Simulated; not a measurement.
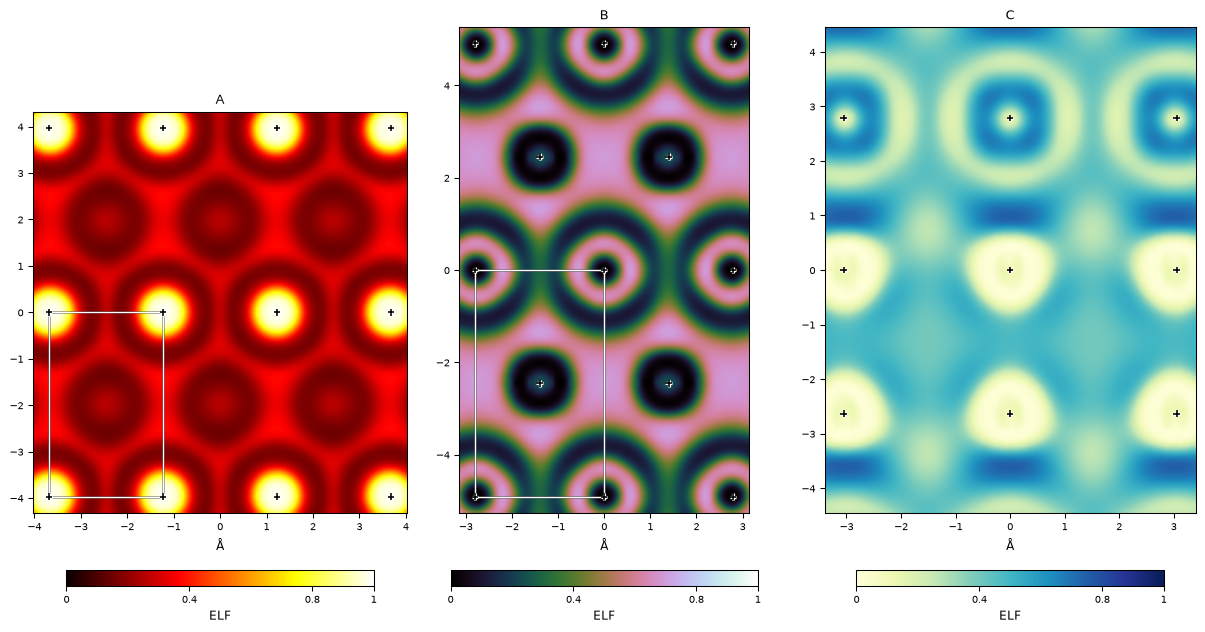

The electron localisation function of 3 systems, each on a plane through atoms (crosses mark nuclei in the plane).

The calculation used an electronic-structure code, DFT PBEsol, scalar-relativistic, plane waves, PAW.

System 1: Co, the (010) plane of the conventional cell. Space group P6₃/mmc; a cell that goes back to a database of computed crystals (as listed there, or changed since), not necessarily the ambient phase; spin-polarised.

System 2: Al2Ru, the (100) plane of the conventional cell. Space group I4/mmm; a cell that goes back to a database of computed crystals (as listed there, or changed since), not necessarily the ambient phase; computed pressure about 15 GPa in this cell; computed without spin polarisation.

System 3: TiAl, the (101) plane of the conventional cell. Space group P4/mmm; computed without spin polarisation.

```
Ti Al
1.0
     2.79516    0.00000    0.00000
     0.00000    2.79516    0.00000
     0.00000    0.00000    4.03874
Ti Al
1 1
Direct
  0.00000 0.00000 0.00000
  0.50000 0.50000 0.50000
```

**Which map belongs to which system?**

Panel A is system 1, Co: the plane holds Co. Co–Co (2.46 Å): the ELF is about 0.25 at the midpoint (no shared electron pair shows on this line). Panel B is system 3, TiAl: the plane holds Ti and Al. Ti–Ti (2.80 Å): the ELF is about 0.30 at the midpoint. Panel C is system 2, Al2Ru: the plane holds Al and Ru. Al–Al (2.63 Å): the ELF is about 0.50 at the midpoint.

Wall time of the runs: PBEsol single point (2 atoms), 70 s; PBEsol cell relaxation (2 runs, 2 to 3 atoms), 13 s to 2.3 min each. They ran on one thread of Intel Xeon 6975P-C (Granite Rapids) or Intel Xeon Platinum 8259CL (Skylake/Cascade Lake). The times give a sense of scale, and aren't a controlled comparison. The hosts were shared, and the program was a development build.
